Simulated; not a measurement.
Structure data:

```yaml
crystal:
  lattice:
    - [3.21572, 0.00000, 0.00000]
    - [-1.60786, 2.78489, 0.00000]
    - [0.00000, 0.00000, 18.85928]
  atoms:
    - { symbol: Mo, position: [0.00000, 0.00000, 0.00000] }
    - { symbol: S, position: [0.00000, 0.00000, 0.74909] }
    - { symbol: S, position: [0.33333, 0.66667, 0.91758] }
    - { symbol: Mo, position: [0.66667, 0.33333, 0.33333] }
    - { symbol: S, position: [0.66667, 0.33333, 0.08242] }
    - { symbol: S, position: [0.00000, 0.00000, 0.25091] }
    - { symbol: Mo, position: [0.33333, 0.66667, 0.66667] }
    - { symbol: S, position: [0.33333, 0.66667, 0.41575] }
    - { symbol: S, position: [0.66667, 0.33333, 0.58425] }
```

Q: Summarise the structure in words.

A: Formula: MoS₂. The atoms follow space group R-3m (No. 166); the Bravais lattice is rhombohedral (trigonal R). Structure type: cadmium chloride (CdCl₂) type. One cell contains 3 Mo, 6 S, 9 atoms in all. Mo is coordinated by six S in a distorted octahedral arrangement at 2.42 Å. Each S is bonded to three Mo in a trigonal pyramidal arrangement at 2.42 Å. Not all metal-metal contacts are counted. The bonds build MoS2 layers parallel to (001).

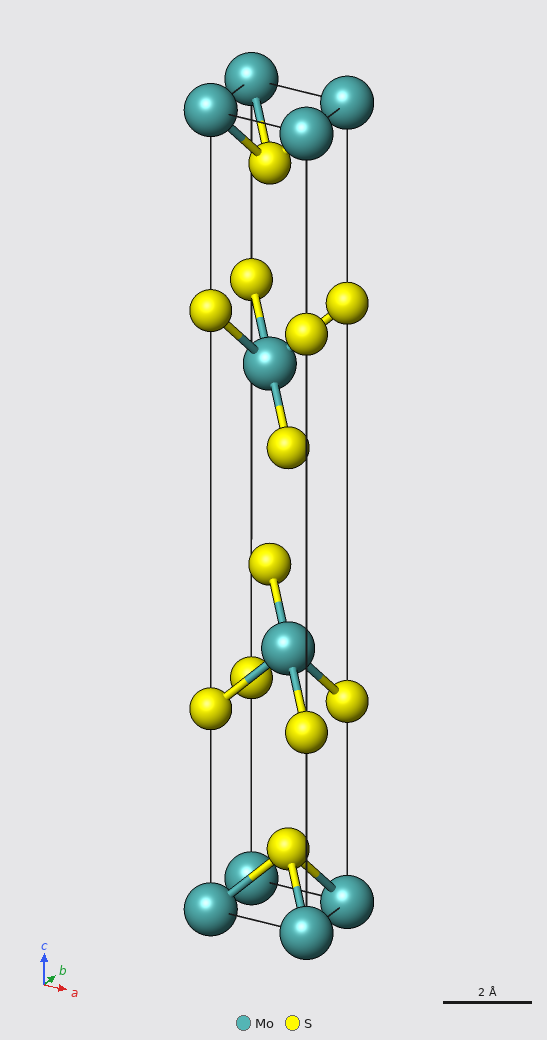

The image is a ball-and-stick drawing of a crystal, viewed slightly off an axis. The lines enclose the conventional unit cell; boundary atoms appear with their images. Colours: molybdenum teal, sulfur yellow.

Its origin is a structure as deposited in the Crystallography Open Database. Earlier steps of the study may have refined or changed the cell and positions. The program was used for an electronic-structure calculation on it.

A run of the r2SCAN single point behind this (3 atoms in its input) needed 3.6 min (wall time) on one thread of Intel Xeon Platinum 8259CL (Skylake/Cascade Lake), with a peak memory of 1.8 GiB. Launch command: `dft run input.yaml --threads 1 --pin off --max-ram 2560MiB --backend cpu --events-out ev --progress --plain --runs-dir out`. The host was shared, and the program was a development build.
